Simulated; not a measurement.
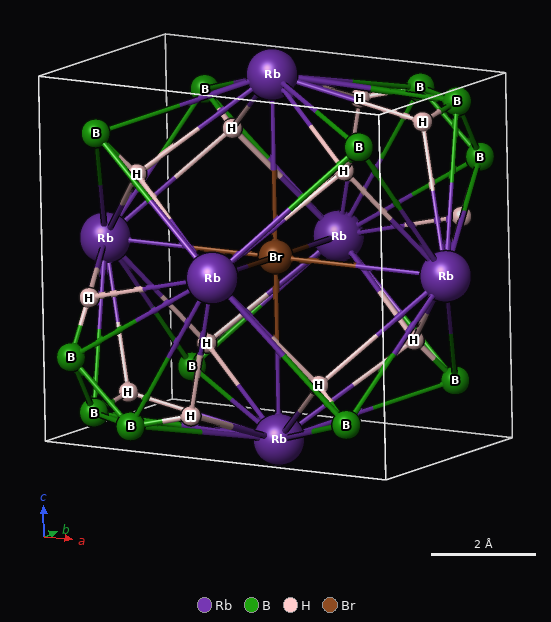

*The input geometry (ball-and-stick view of the cell of the calculation, seen slightly off an axis).*

**Field-gradient calculation of Rb3B12H12Br (part 1 of 2)**

The run: field-gradient calculation of Rb3B12H12Br (R-3m, 28 atoms in the cell). Method and program: DFT, PBE, plane waves, PAW, no spin polarisation.

The structure derives from a Materials Project entry.

## The program's output
```
Rb: output.efg is read without spin–orbit coupling, which moves field gradients at and beside such atoms by some per cent and up to a factor of two; PAW files take it under magnetization.noncollinear and magnetization.spin_orbit
Engine: dft, aarch64-unknown-linux-gnu
Pseudopotentials: kind: paw
Pseudopotential: Rb, paw, valence charge 9, recommended cutoff 420 eV (normal), Rb.paw
Pseudopotential: B, paw, valence charge 3, recommended cutoff 420 eV (normal), B.paw
Pseudopotential: H, paw, valence charge 1, recommended cutoff 420 eV (normal), H.paw
Pseudopotential: Br, paw, valence charge 7, recommended cutoff 420 eV (normal), Br.paw
Functional definition: PBE
  parameter kappa = 0.804
  parameter beta = 0.06672455060314922
  exchange = pbe_x(kappa = kappa, mu = beta*pi^2/3)
  correlation = pbe_c(beta = beta)
Crystal: 28 atoms, lattice volume = 361.240 Å³
Basis set: ecut = 420 eV, 7033 PW (Γ), exchange–correlation on 96×96×96 points (8 copies of the dense FFT grid, shifted against one another)
Bands: 69, of which v1, the nominal top of the filled ones, is band 41 counted from 1 (40 counted from 0)
Symmetry: 12 space group operations
Space group: R-3m (ITA 166), of the structure as read, at distance tolerance 7.1e-5 Å
k-points: 13 of 64
Non-local potential: Rb, projectors of the file, l = 0: 3, l = 1: 2, l = 2: 2
Non-local potential: B, projectors of the file, l = 0: 2, l = 1: 2, l = 2: 1
Non-local potential: H, projectors of the file, l = 0: 2, l = 1: 1
Non-local potential: Br, projectors of the file, l = 0: 2, l = 1: 2, l = 2: 2
PAW form: soft (Blöchl's): semilocal exchange-correlation on the pseudo side does not see the compensation charge
PAW one-centre angular grid: Rb, 110 points (default); XC on 64 Gauss nodes
PAW one-centre angular grid: B, 110 points (default); XC on 64 Gauss nodes
PAW one-centre angular grid: H, 110 points (default); XC on 64 Gauss nodes
PAW one-centre angular grid: Br, 110 points (default); XC on 64 Gauss nodes
Initial density: superposition of atomic densities (neutral atoms: chi_scale 0, normalization atom), corrected by the library's trained network
Initial wavefunctions: pseudopotential atomic-orbital guess
Functional: x = pbe(κ = 0.804, μ = 0.2195149727645171), c = pbe(β = 0.06672455060314922)
SCF iter   1: F=—  HF=-14660.115340 eV  |F-HF|=—  |Δ(HF+E_count)|=         —  Δρ=3.30e-3  dr2=7.76e-2  ethr=1.77e-3  ⟨swp⟩=7.8  Hψ=5067  notcnv=0  defer=153
preconditioner: auto → Resta (q_TF=auto, 2.131 Å⁻¹)  ε∞=2.7  [insulator: Δε(μ)=4.701 eV  Ē_g=12.985 eV  σ=0.005 eV  W_gap=1.00  n_scr=62 (ndim 8)  ℏωp=17.0 eV  f_vac=0.041  D(μ)=0.00/eV (n_scr^D=0)  ε∞_Penn≈2.7]
SCF iter   2: F=—  HF=-14660.097832 eV  |F-HF|=—  |Δ(HF+E_count)|=   1.75e-2  S|Δr|=    0.00e0  Δρ=1.22e-3  dr2=5.94e-3  ethr=9.46e-5  ⟨swp⟩=3.0  Hψ=1482  notcnv=0  defer=271
SCF iter   3: F=—  HF=-14660.098039 eV  |F-HF|=—  |Δ(HF+E_count)|=   2.07e-4  S|Δr|=    0.00e0  Δρ=4.24e-4  dr2=6.70e-4  ethr=7.25e-6  ⟨swp⟩=2.1  Hψ=1016  notcnv=0  defer=271
SCF iter   4: F=—  HF=-14660.098321 eV  |F-HF|=—  |Δ(HF+E_count)|=   2.81e-4  S|Δr|=    0.00e0  Δρ=7.40e-5  dr2=2.61e-5  ethr=8.17e-7  ⟨swp⟩=2.0  Hψ=1213  notcnv=0  defer=271
SCF iter   5: F=—  HF=-14660.098568 eV  |F-HF|=—  |Δ(HF+E_count)|=   2.47e-4  S|Δr|=    0.00e0  Δρ=2.27e-5  dr2=2.74e-6  ethr=3.18e-8  ⟨swp⟩=2.0  Hψ=1146  notcnv=0  defer=271
SCF iter   6: F=—  HF=-14660.098568 eV  |F-HF|=—  |Δ(HF+E_count)|=   5.46e-8  S|Δr|=    0.00e0  Δρ=7.19e-6  dr2=1.66e-7  ethr=3.34e-9  ⟨swp⟩=2.0  Hψ=1107  notcnv=0  defer=271
SCF iter   7: F=-14660.098568 eV  HF=-14660.098568 eV  |F-HF|=4.15e-9  |Δ(HF+E_count)|=   1.34e-7  S|Δr|=    0.00e0  Δρ=1.67e-6  dr2=1.74e-8  ethr=1.22e-10  ⟨swp⟩=15.6  Hψ=5885  notcnv=0
SCF 1 converged in 7 iterations: F = -14660.098568 eV  dr2 = 1.74e-8
  greatest PAW one-centre occupation: 0.973 electrons in one spin orbital (limit 2), on the Rb atom at site 2 (counted from 0), in its partial waves of l = 0
```

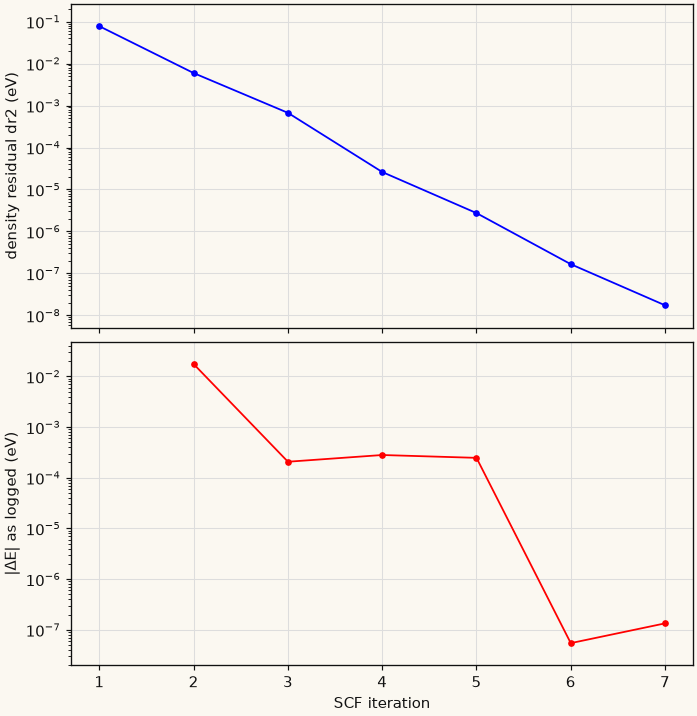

*Convergence of the self-consistent field: density residual dr2 and size of the energy change against the SCF iteration.*

The residual falls at every step.

```
SCF converged after 7 iterations
Stability not checked: this state was not tested for a lower state beside it, because cold or Methfessel-Paxton smearing, or corrected tetrahedra, fill the levels in a way that the test cannot read (fill_not_monotonic; see scf.lower_state_search)
Free energy (F): -14660.098568 eV
Harris-Foulkes:  -14660.098568 eV  (|F-HF|=4.15e-9)
Internal energy: -14660.098568 eV  (E = F + TS)
E sigma→0 (E₀):  -14660.098568 eV
Fermi energy:    3.484964 eV
Step filling:    the computed levels leave a gap of 4.7406 eV = 948.1 smearing widths at the electron count; against every level under it full and every level over it empty, smearing changes F+E_penalty+E_count by +0.00e0 meV and its σ→0 estimate by +0.00e0 meV
--- Per-component energies (eV) ---
  E_band       = -432.656916
  E_kinetic    = 1480.482095
  E_local      = -3444.251204  (includes V_loc(G=0)·N_el)
  E_nonlocal   = 744.275701
  E_hartree    = 1034.854752
  E_xc         = -1156.756337
  E_vxc        = -1119.418940  (∫ρ·V_xc dr)
  E_paw        = -11051.163203  (= ΣΔE_a)
  E_vpaw       = -163.437485  (= ΣTr[D̂ρ^β])
  E_aug_tail   = -0.016170  (compensation charges beyond the density's cutoff)
  E_ewald      = -2267.524201
  E_smearing   = -0.000000  (= −TS)
  E_closure    = -0.000000  (closes the sum)
  Σ components = -14660.098568   (vs F -14660.098568, Δ=0.00e0)
--- Forces (eV/Å), atoms counted from 1 ---
  atom   1  Rb     0.00000000     0.00000000     0.00000000
  atom   2  Rb    -0.00000000    -0.00000000     0.00000000
  atom   3  Rb     0.00000000    -0.00000000    -0.00000000
  atom   4  B      0.01542544     0.00890588    -0.00276030
  atom   5  B     -0.01542544    -0.00890588     0.00276030
  atom   6  B      0.00000000     0.01781177     0.00276030
  atom   7  B      0.01542544    -0.00890588     0.00276030
  atom   8  B      0.00301825    -0.00174259    -0.00420627
  atom   9  B      0.00000000     0.00348517    -0.00420627
  atom  10  B     -0.00301825    -0.00174259    -0.00420627
  atom  11  B      0.00301825     0.00174259     0.00420627
  atom  12  B     -0.00301825     0.00174259     0.00420627
  atom  13  B     -0.00000000    -0.00348517     0.00420627
  atom  14  B     -0.01542544     0.00890588    -0.00276030
  atom  15  B     -0.00000000    -0.01781177    -0.00276030
  atom  16  H     -0.00656798     0.00379202     0.00039019
  atom  17  H     -0.00000000    -0.00758405     0.00039019
  atom  18  H      0.00656798     0.00379202     0.00039019
  atom  19  H     -0.00656798    -0.00379202    -0.00039019
  atom  20  H      0.00818719    -0.00472688    -0.00136425
  atom  21  H      0.00000000     0.00945376    -0.00136425
  atom  22  H     -0.00818719    -0.00472688    -0.00136425
  atom  23  H      0.00818719     0.00472688     0.00136425
  atom  24  H     -0.00818719     0.00472688     0.00136425
  atom  25  H      0.00000000    -0.00945376     0.00136425
  atom  26  H      0.00656798    -0.00379202    -0.00039019
  atom  27  H     -0.00000000     0.00758405    -0.00039019
  atom  28  Br     0.00000000    -0.00000000    -0.00000000
  max |Σ_I F_I| component: 1.76e-17 eV/Å
--- Stress (GPa, compression-positive) ---
       -0.071081       0.000000       0.000000
        0.000000      -0.071081       0.000000
       -0.000000       0.000000       0.004588
  P = ⅓ Tr σ = -0.0459 GPa (-0.459 kbar)
--- PAW observables at the nuclei: V_zz in 10²¹ V/m², potentials from the cell's mean, atoms counted from 1 ---
  atom   1  Rb V_zz =    -2.517865   η = 0.1855   by run symmetry: allowed   C_q = -8.1277 MHz
            electrostatic potential = -5301.812430 V   contact ρ = 361968.406878 e/Å³
  atom   2  Rb V_zz =    -2.517865   η = 0.1855   by run symmetry: allowed   C_q = -8.1277 MHz
            electrostatic potential = -5301.812430 V   contact ρ = 361968.406877 e/Å³
  atom   3  Rb V_zz =    -2.517865   η = 0.1855   by run symmetry: allowed   C_q = -8.1277 MHz
            electrostatic potential = -5301.812430 V   contact ρ = 361968.406877 e/Å³
  atom   4  B  V_zz =    -0.657834   η = 0.0260   by run symmetry: allowed   C_q = -0.6456 MHz
            electrostatic potential = -320.639575 V   contact ρ = 486.014999 e/Å³
  atom   5  B  V_zz =    -0.657834   η = 0.0260   by run symmetry: allowed   C_q = -0.6456 MHz
            electrostatic potential = -320.639575 V   contact ρ = 486.014999 e/Å³
  atom   6  B  V_zz =    -0.657834   η = 0.0260   by run symmetry: allowed   C_q = -0.6456 MHz
            electrostatic potential = -320.639575 V   contact ρ = 486.014999 e/Å³
  atom   7  B  V_zz =    -0.657834   η = 0.0260   by run symmetry: allowed   C_q = -0.6456 MHz
            electrostatic potential = -320.639575 V   contact ρ = 486.014999 e/Å³
  atom   8  B  V_zz =    -0.752687   η = 0.0285   by run symmetry: allowed   C_q = -0.7387 MHz
            electrostatic potential = -320.746944 V   contact ρ = 486.042409 e/Å³
  atom   9  B  V_zz =    -0.752687   η = 0.0285   by run symmetry: allowed   C_q = -0.7387 MHz
            electrostatic potential = -320.746944 V   contact ρ = 486.042409 e/Å³
  atom  10  B  V_zz =    -0.752687   η = 0.0285   by run symmetry: allowed   C_q = -0.7387 MHz
            electrostatic potential = -320.746944 V   contact ρ = 486.042409 e/Å³
  atom  11  B  V_zz =    -0.752687   η = 0.0285   by run symmetry: allowed   C_q = -0.7387 MHz
            electrostatic potential = -320.746944 V   contact ρ = 486.042409 e/Å³
  atom  12  B  V_zz =    -0.752687   η = 0.0285   by run symmetry: allowed   C_q = -0.7387 MHz
            electrostatic potential = -320.746944 V   contact ρ = 486.042409 e/Å³
  atom  13  B  V_zz =    -0.752687   η = 0.0285   by run symmetry: allowed   C_q = -0.7387 MHz
            electrostatic potential = -320.746944 V   contact ρ = 486.042409 e/Å³
  atom  14  B  V_zz =    -0.657834   η = 0.0260   by run symmetry: allowed   C_q = -0.6456 MHz
            electrostatic potential = -320.639575 V   contact ρ = 486.014999 e/Å³
  atom  15  B  V_zz =    -0.657834   η = 0.0260   by run symmetry: allowed   C_q = -0.6456 MHz
            electrostatic potential = -320.639575 V   contact ρ = 486.014999 e/Å³
  atom  16  H  V_zz =    +1.910267   η = 0.0215   by run symmetry: allowed   C_q = +0.1320 MHz
            electrostatic potential = -39.377797 V   contact ρ = 3.174314 e/Å³
  atom  17  H  V_zz =    +1.910267   η = 0.0215   by run symmetry: allowed   C_q = +0.1320 MHz
            electrostatic potential = -39.377797 V   contact ρ = 3.174314 e/Å³
  atom  18  H  V_zz =    +1.910267   η = 0.0215   by run symmetry: allowed   C_q = +0.1320 MHz
            electrostatic potential = -39.377797 V   contact ρ = 3.174314 e/Å³
  atom  19  H  V_zz =    +1.910267   η = 0.0215   by run symmetry: allowed   C_q = +0.1320 MHz
            electrostatic potential = -39.377797 V   contact ρ = 3.174314 e/Å³
  atom  20  H  V_zz =    +1.937823   η = 0.0442   by run symmetry: allowed   C_q = +0.1339 MHz
            electrostatic potential = -39.525695 V   contact ρ = 3.181372 e/Å³
  atom  21  H  V_zz =    +1.937823   η = 0.0442   by run symmetry: allowed   C_q = +0.1339 MHz
            electrostatic potential = -39.525695 V   contact ρ = 3.181372 e/Å³
  atom  22  H  V_zz =    +1.937823   η = 0.0442   by run symmetry: allowed   C_q = +0.1339 MHz
            electrostatic potential = -39.525695 V   contact ρ = 3.181372 e/Å³
  atom  23  H  V_zz =    +1.937823   η = 0.0442   by run symmetry: allowed   C_q = +0.1339 MHz
            electrostatic potential = -39.525695 V   contact ρ = 3.181372 e/Å³
```

The run behind this (28 atoms in its input) took 65 s of wall time on one thread of Arm Neoverse N1, with a peak memory of 0.75 GiB. Launch command: `dft run input.yaml --threads 1 --pin off --max-ram 2560MiB --backend cpu --events-out ev --progress --plain --runs-dir out`. The host was shared, so the time is rough. The program was a development build.
